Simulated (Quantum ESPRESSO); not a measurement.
Single-point calculation of Ga$_{2}$O$_{3}$ (part 1 of 2)

The run: single-point calculation of Ga$_{2}$O$_{3}$ (C2/m, 10 atoms in the cell). Method and program: Kohn-Sham DFT of a periodic cell, LDA, GBRV 1.5 LDA, no spin polarisation (Quantum ESPRESSO 7.5).

The structure derives from an entry of the Crystallography Open Database. The volume is scaled by 1.02.

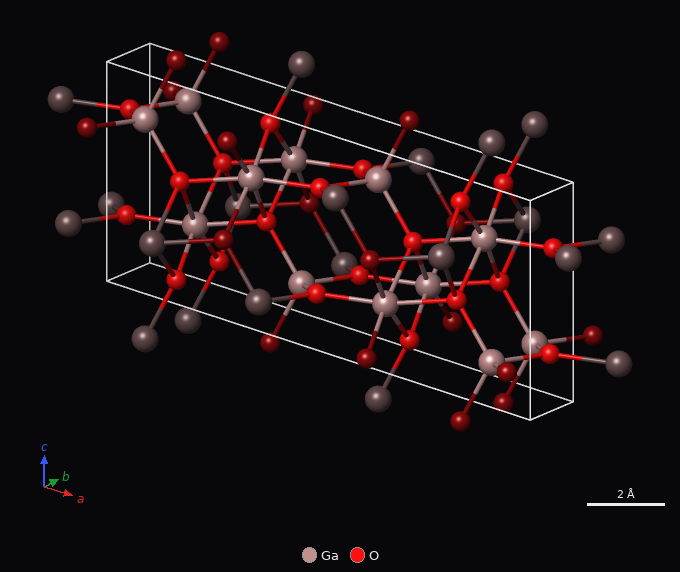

The input geometry (ball-and-stick view of the cell 2 times as large as that of the calculation, set on its symmetry axes, seen slightly off an axis; neighbours outside the cell are drawn fainter). Near neighbours in the crystal (not all of them lie inside the picture): Ga has 6 O at 1.95 to 2.09 Å; Ga has 4 O at 1.84 to 1.88 Å; O has 3 Ga at 1.84 to 1.95 Å; O has 4 Ga at 1.88 to 2.09 Å.

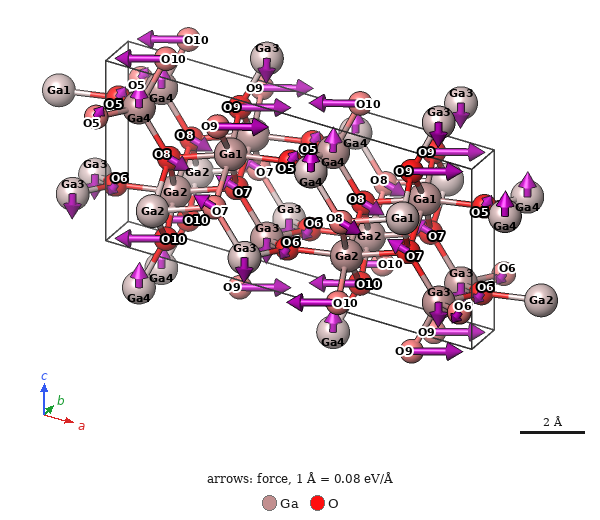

Forces on the atoms as pink arrows (ball-and-stick view of the cell 2 times as large as that of the calculation, set on its symmetry axes, seen slightly off an axis; neighbours outside the cell are drawn fainter; atoms are numbered from 1 in the order of the input); the smallest are left out. The largest act on O9, O10 (0.14 eV/Å); Ga3, Ga4 (0.07 eV/Å); O7, O8 (0.06 eV/Å). The geometry is not a stationary point of this energy.

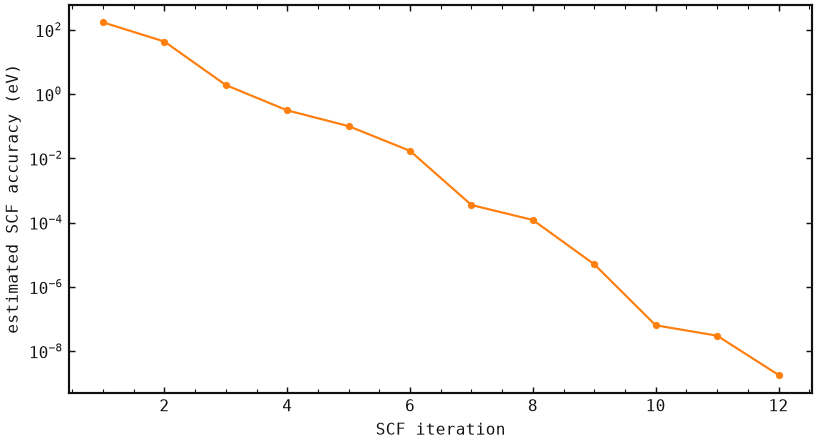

Convergence of the self-consistent field: estimated SCF accuracy against the iteration. The field takes 12 iterations in all.

These pictures come from the run below.

**Input**
```
&CONTROL
  calculation = 'scf'
  prefix = 'pwscf'
  outdir = './tmp'
  pseudo_dir = './pseudo'
  tprnfor = .true.
  tstress = .true.
  disk_io = 'nowf'
/
&SYSTEM
  ibrav = 0
  nat = 10
  ntyp = 2
  ecutwfc = 56
  ecutrho = 448
  nbnd = 72
  occupations = 'smearing'
  smearing = 'fd'
  degauss = 0.00367493
/
&ELECTRONS
  conv_thr = 2d-09
  electron_maxstep = 120
  mixing_beta = 0.5
/
ATOMIC_SPECIES
Ga    69.7230 ga_lda_v1.4.uspp.F.UPF
O     15.9990 o_lda_v1.2.uspp.F.UPF
CELL_PARAMETERS angstrom
   6.1474448873   -1.5286069156    0.0000000000
   6.1474448873    1.5286069156    0.0000000000
  -1.3951678978    0.0000000000    5.6672946507
ATOMIC_POSITIONS crystal
Ga     0.3413400000    0.3413400000    0.6859800000
Ga     0.6586600000    0.6586600000    0.3140200000
Ga     0.9095000000    0.9095000000    0.2054000000
Ga     0.0905000000    0.0905000000    0.7946000000
O      0.5041000000    0.5041000000    0.7434000000
O      0.4959000000    0.4959000000    0.2566000000
O      0.8267000000    0.8267000000    0.4368000000
O      0.1733000000    0.1733000000    0.5632000000
O      0.8355000000    0.8355000000    0.8902000000
O      0.1645000000    0.1645000000    0.1098000000
K_POINTS automatic
5 5 3 0 0 0
```

Command:
```bash
OMP_NUM_THREADS=1 mpirun -n 2 pw.x -nk 2 -in pw.in > pw.out
```

**The program's output**
```
This program is part of the open-source Quantum ESPRESSO suite
     for quantum simulation of materials; please cite
         "P. Giannozzi et al., J. Phys.:Condens. Matter 21 395502 (2009);
         "P. Giannozzi et al., J. Phys.:Condens. Matter 29 465901 (2017);
         "P. Giannozzi et al., J. Chem. Phys. 152 154105 (2020);
          URL
     in publications or presentations arising from this work. More details at

     Message from routine setup:
     using ibrav=0 with symmetry is DISCOURAGED, use correct ibrav instead

     K-points division:     npool     =       2
     Subspace diagonalization in iterative solution of the eigenvalue problem:
     a serial algorithm will be used

     G-vector sticks info
     --------------------
     sticks:   dense  smooth     PW     G-vecs:    dense   smooth      PW
     Sum        2397    1199    369               115135    40665    7117

     Using Slab Decomposition

     bravais-lattice index     =            0
     lattice parameter (alat)  =      11.9707  a.u.
     unit-cell volume          =     718.7748 (a.u.)^3
     number of atoms/cell      =           10
     number of atomic types    =            2
     number of electrons       =       112.00
     number of Kohn-Sham states=           72
     kinetic-energy cutoff     =      56.0000  Ry
     charge density cutoff     =     448.0000  Ry
     scf convergence threshold =      2.0E-09
     mixing beta               =       0.5000
     number of iterations used =            8  plain     mixing
     Exchange-correlation= SLA  PZ   NOGX NOGC
                           (   1   1   0   0   0   0   0)

     celldm(1)=  11.970743  celldm(2)=   0.000000  celldm(3)=   0.000000
     celldm(4)=   0.000000  celldm(5)=   0.000000  celldm(6)=   0.000000

     crystal axes: (cart. coord. in units of alat)
               a(1) = (   0.970448  -0.241309   0.000000 )
               a(2) = (   0.970448   0.241309   0.000000 )
               a(3) = (  -0.220244   0.000000   0.894651 )

     reciprocal axes: (cart. coord. in units 2 pi/alat)
               b(1) = (  0.515226 -2.072032  0.126838 )
               b(2) = (  0.515226  2.072032  0.126838 )
               b(3) = ( -0.000000  0.000000  1.117755 )

     PseudoPot. # 1 for Ga read from file:
     ga_lda_v1.4.uspp.F.UPF
     Pseudo is Ultrasoft + core correction, Zval = 19.0
     Generated by new atomic code, or converted to UPF format
     Using radial grid of  871 points,  6 beta functions with:
                l(1) =   0
                l(2) =   0
                l(3) =   1
                l(4) =   1
                l(5) =   2
                l(6) =   2
     Q(r) pseudized with  8 coefficients,  rinner =    1.250   1.250   1.250
                                                       1.250   1.250

     PseudoPot. # 2 for O  read from file:
     o_lda_v1.2.uspp.F.UPF
     Pseudo is Ultrasoft + core correction, Zval =  6.0
     Generated by new atomic code, or converted to UPF format
     Using radial grid of  737 points,  5 beta functions with:
                l(1) =   0
                l(2) =   0
                l(3) =   1
                l(4) =   1
                l(5) =   2
     Q(r) pseudized with  8 coefficients,  rinner =    0.900   0.900   0.900
                                                       0.900   0.900

     atomic species   valence    mass     pseudopotential
     Ga               19.00    69.72300     Ga( 1.00)
     O                 6.00    15.99900     O ( 1.00)

      4 Sym. Ops., with inversion, found

   Cartesian axes

     site n.     atom                  positions (alat units)
         1        Ga     tau(   1) = (   0.5114226   0.0000000   0.6137126  )
         2        Ga     tau(   2) = (   1.2092299  -0.0000000   0.2809382  )
         3        Ga     tau(   3) = (   1.7200074   0.0000000   0.1837613  )
         4        Ga     tau(   4) = (   0.0006452  -0.0000000   0.7108895  )
         5        O      tau(   5) = (   0.8146765  -0.0000000   0.6650834  )
         6        O      tau(   6) = (   0.9059760   0.0000000   0.2295674  )
         7        O      tau(   7) = (   1.5083366  -0.0000000   0.3907835  )
         8        O      tau(   8) = (   0.2123159   0.0000000   0.5038673  )
         9        O      tau(   9) = (   1.4255579  -0.0000000   0.7964182  )
        10        O      tau(  10) = (   0.2950947  -0.0000000   0.0982327  )

     number of k points=    24  Fermi-Dirac smearing, width (Ry)=  0.0037
                       cart. coord. in units 2pi/alat
        k(    1) = (   0.0000000   0.0000000   0.0000000), wk =   0.0266667
        k(    2) = (   0.0000000   0.0000000   0.3725848), wk =   0.0533333
        k(    3) = (   0.1030452   0.4144064   0.0253675), wk =   0.1066667
        k(    4) = (   0.1030452   0.4144064   0.3979524), wk =   0.1066667
        k(    5) = (   0.1030452   0.4144064  -0.3472173), wk =   0.1066667
        k(    6) = (   0.2060903   0.8288127   0.0507351), wk =   0.1066667
        k(    7) = (   0.2060903   0.8288127   0.4233199), wk =   0.1066667
        k(    8) = (   0.2060903   0.8288127  -0.3218498), wk =   0.1066667
        k(    9) = (   0.2060903  -0.0000000   0.0507351), wk =   0.0533333
        k(   10) = (   0.2060903  -0.0000000   0.4233199), wk =   0.0533333
        k(   11) = (   0.2060903  -0.0000000  -0.3218498), wk =   0.0533333
        k(   12) = (   0.3091355   0.4144064   0.0761026), wk =   0.1066667
        k(   13) = (   0.3091355   0.4144064   0.4486874), wk =   0.1066667
        k(   14) = (   0.3091355   0.4144064  -0.2964822), wk =   0.1066667
        k(   15) = (  -0.1030452  -1.2432191  -0.0253675), wk =   0.1066667
        k(   16) = (  -0.1030452  -1.2432191   0.3472173), wk =   0.1066667
        k(   17) = (  -0.1030452  -1.2432191  -0.3979524), wk =   0.1066667
        k(   18) = (   0.0000000  -0.8288127   0.0000000), wk =   0.0533333
        k(   19) = (   0.0000000  -0.8288127   0.3725848), wk =   0.1066667
        k(   20) = (   0.4121806  -0.0000000   0.1014701), wk =   0.0533333
        k(   21) = (   0.4121806  -0.0000000   0.4740550), wk =   0.0533333
        k(   22) = (   0.4121806  -0.0000000  -0.2711147), wk =   0.0533333
        k(   23) = (   0.0000000  -1.6576254  -0.0000000), wk =   0.0533333
        k(   24) = (   0.0000000  -1.6576254   0.3725848), wk =   0.1066667

     Dense  grid:   115135 G-vectors     FFT dimensions: (  81,  81,  75)

     Smooth grid:    40665 G-vectors     FFT dimensions: (  60,  60,  54)

     Check: negative core charge=   -0.000001

     Initial potential from superposition of free atoms

     starting charge     108.0000, renormalised to     112.0000
     Starting wfcs are   72 randomized atomic wfcs

     Self-consistent Calculation

     iteration #  1     ecut=    56.00 Ry     beta= 0.50
     Davidson diagonalization with overlap
     ethr =  1.00E-02,  avg # of iterations =  5.8

     total energy              =   -1848.83319416 Ry
     estimated scf accuracy    <      12.80302502 Ry

     iteration #  2     ecut=    56.00 Ry     beta= 0.50
     Davidson diagonalization with overlap
     ethr =  1.00E-02,  avg # of iterations =  2.0

     total energy              =   -1853.68460008 Ry
     estimated scf accuracy    <       3.13441983 Ry

     iteration #  3     ecut=    56.00 Ry     beta= 0.50
     Davidson diagonalization with overlap
     ethr =  2.80E-03,  avg # of iterations =  2.0

     total energy              =   -1854.15716427 Ry
     estimated scf accuracy    <       0.13992631 Ry

     iteration #  4     ecut=    56.00 Ry     beta= 0.50
     Davidson diagonalization with overlap
     ethr =  1.25E-04,  avg # of iterations =  4.6

     total energy              =   -1854.16286084 Ry
     estimated scf accuracy    <       0.02248944 Ry

     iteration #  5     ecut=    56.00 Ry     beta= 0.50
     Davidson diagonalization with overlap
     ethr =  2.01E-05,  avg # of iterations =  4.3

     total energy              =   -1854.16732800 Ry
     estimated scf accuracy    <       0.00759952 Ry

     iteration #  6     ecut=    56.00 Ry     beta= 0.50
     Davidson diagonalization with overlap
     ethr =  6.79E-06,  avg # of iterations =  2.9

     total energy              =   -1854.16768935 Ry
     estimated scf accuracy    <       0.00126759 Ry

     iteration #  7     ecut=    56.00 Ry     beta= 0.50
     Davidson diagonalization with overlap
     ethr =  1.13E-06,  avg # of iterations =  4.0

     total energy              =   -1854.16810292 Ry
     estimated scf accuracy    <       0.00002603 Ry

     iteration #  8     ecut=    56.00 Ry     beta= 0.50
     Davidson diagonalization with overlap
     ethr =  2.32E-08,  avg # of iterations =  4.4

     total energy              =   -1854.16810890 Ry
     estimated scf accuracy    <       0.00000850 Ry

     iteration #  9     ecut=    56.00 Ry     beta= 0.50
     Davidson diagonalization with overlap
     ethr =  7.59E-09,  avg # of iterations =  2.0

     total energy              =   -1854.16811016 Ry
     estimated scf accuracy    <       0.00000037 Ry

     iteration # 10     ecut=    56.00 Ry     beta= 0.50
     Davidson diagonalization with overlap
     ethr =  3.30E-10,  avg # of iterations =  2.0

     total energy              =   -1854.16811024 Ry
     estimated scf accuracy    <          4.6E-09 Ry

     iteration # 11     ecut=    56.00 Ry     beta= 0.50
     Davidson diagonalization with overlap
     ethr =  4.11E-12,  avg # of iterations =  4.4

     total energy              =   -1854.16811024 Ry
     estimated scf accuracy    <          2.2E-09 Ry

     iteration # 12     ecut=    56.00 Ry     beta= 0.50
     Davidson diagonalization with overlap
     ethr =  1.97E-12,  avg # of iterations =  2.0

     End of self-consistent calculation

          k = 0.0000 0.0000 0.0000 (  5055 PWs)   bands (ev):

   -83.1959 -83.1958 -83.1847 -83.1847 -83.1418 -83.1418 -83.0532 -83.0529
   -83.0323 -83.0321 -83.0310 -83.0306 -10.0116  -8.8408  -8.8013  -8.6968
    -8.1996  -8.1942  -4.3835  -4.3448  -4.3396  -4.2836  -4.1736  -4.1704
    -4.1556  -4.1541  -4.0902  -3.9752  -3.9675  -3.9612  -3.9149  -3.9103
    -3.8995  -3.8750  -3.8449  -3.7321  -3.5810  -3.5264   1.5230   2.6137
     3.7952   4.4017   5.0504   5.8950   6.0008   6.3470   6.5816   6.6546
     6.9174   6.9720   7.5856   7.8796   7.9041   8.0946   8.2848   8.5499
    10.7435  13.9820  14.9956  15.0126  16.0754  17.0156  17.5918  17.7057
    19.4873  20.5560  20.8421  21.0761  21.1164  21.5239  21.6906  21.9442

          k = 0.0000 0.0000 0.3726 (  5074 PWs)   bands (ev):

   -83.1959 -83.1959 -83.1847 -83.1847 -83.1418 -83.1418 -83.0532 -83.0529
   -83.0323 -83.0321 -83.0310 -83.0306  -9.8271  -9.1380  -8.8260  -8.5727
    -8.2919  -8.1503  -4.3559  -4.3474  -4.3419  -4.2898  -4.2761  -4.2124
    -4.1442  -4.1172  -4.0833  -4.0082  -4.0020  -3.9626  -3.9487  -3.9056
    -3.8965  -3.8439  -3.8425  -3.7175  -3.6712  -3.2833   2.0003   2.9584
     3.3897   4.3845   5.2889   5.9482   5.9532   6.3201   6.4551   6.5805
     6.6698   6.9873   7.1952   7.4116   7.9270   8.0097   8.0264   8.2923
    12.1764  13.9778  14.8124  15.2952  15.9583  16.4827  17.8212  18.1075
    20.0205  20.2302  20.5887  21.1826  21.3750  22.0669  22.2046  22.4202

          k = 0.1030 0.4144 0.0254 (  5080 PWs)   bands (ev):

   -83.1958 -83.1958 -83.1853 -83.1853 -83.1418 -83.1417 -83.0531 -83.0529
   -83.0328 -83.0327 -83.0310 -83.0306  -9.7071  -8.7816  -8.7261  -8.5277
    -8.2163  -8.2030  -4.3406  -4.3281  -4.2632  -4.2275  -4.2111  -4.2060
    -4.1027  -4.0877  -4.0746  -4.0573  -4.0321  -3.9543  -3.9410  -3.8972
    -3.8813  -3.7594  -3.6714  -3.5754  -3.5476  -3.3204   1.6969   2.5985
     3.0216   4.0224   4.9026   5.4182   5.5293   5.8104   5.9904   6.5171
     6.6384   6.6698   7.0118   7.4136   7.5585   7.8942   8.1194   8.5393
    12.4640  14.4998  15.2496  16.1137  16.6605  17.2197  17.8418  18.4894
    18.8886  19.2036  19.4958  20.6167  20.9964  21.5809  21.8329  22.4590

          k = 0.1030 0.4144 0.3980 (  5087 PWs)   bands (ev):

   -83.1958 -83.1958 -83.1853 -83.1853 -83.1418 -83.1418 -83.0531 -83.0529
   -83.0328 -83.0327 -83.0310 -83.0306  -9.5256  -9.0063  -8.7539  -8.4516
    -8.2947  -8.1743  -4.3215  -4.3143  -4.2741  -4.2480  -4.2024  -4.1957
    -4.1088  -4.1061  -4.0838  -4.0632  -4.0258  -3.9580  -3.9381  -3.8878
    -3.8724  -3.8453  -3.7728  -3.5621  -3.4998  -3.2298   2.0757   2.8980
     3.3778   4.3429   4.7383   4.9046   4.9981   5.5928   5.8871   6.2286
     6.4335   6.7929   7.2321   7.3036   7.6246   7.8213   8.1087   8.2972
    13.3979  14.3580  15.3653  16.1672  17.1029  17.5165  18.0450  18.1335
    18.9633  19.4592  19.9657  20.4634  20.9323  21.2184  21.5482  22.3041

          k = 0.1030 0.4144-0.3472 (  5085 PWs)   bands (ev):

   -83.1958 -83.1958 -83.1853 -83.1853 -83.1418 -83.1418 -83.0531 -83.0529
   -83.0328 -83.0327 -83.0310 -83.0306  -9.5691  -8.9273  -8.7104  -8.5015
    -8.3264  -8.1711  -4.3271  -4.3141  -4.2718  -4.2489  -4.1972  -4.1945
    -4.1097  -4.1018  -4.0761  -4.0645  -4.0388  -3.9581  -3.9242  -3.9034
    -3.8793  -3.8433  -3.7274  -3.6220  -3.4880  -3.2341   2.2213   2.7984
     3.3806   4.1291   4.6085   5.0036   5.2568   5.5873   5.9431   6.3231
     6.5873   6.7443   7.0111   7.2375   7.5541   7.8682   8.0832   8.2866
    13.2439  14.5393  15.5649  16.1594  16.8121  17.2414  18.4037  18.6057
    19.2672  19.3772  19.7416  19.9555  20.7052  21.1818  21.5876  22.3811

          k = 0.2061 0.8288 0.0507 (  5098 PWs)   bands (ev):
```

The LDA single point behind this (10 atoms in its input) took 3.2 min (wall time) on 2 MPI ranks of Arm Neoverse V1. The host was shared, so the time is rough.
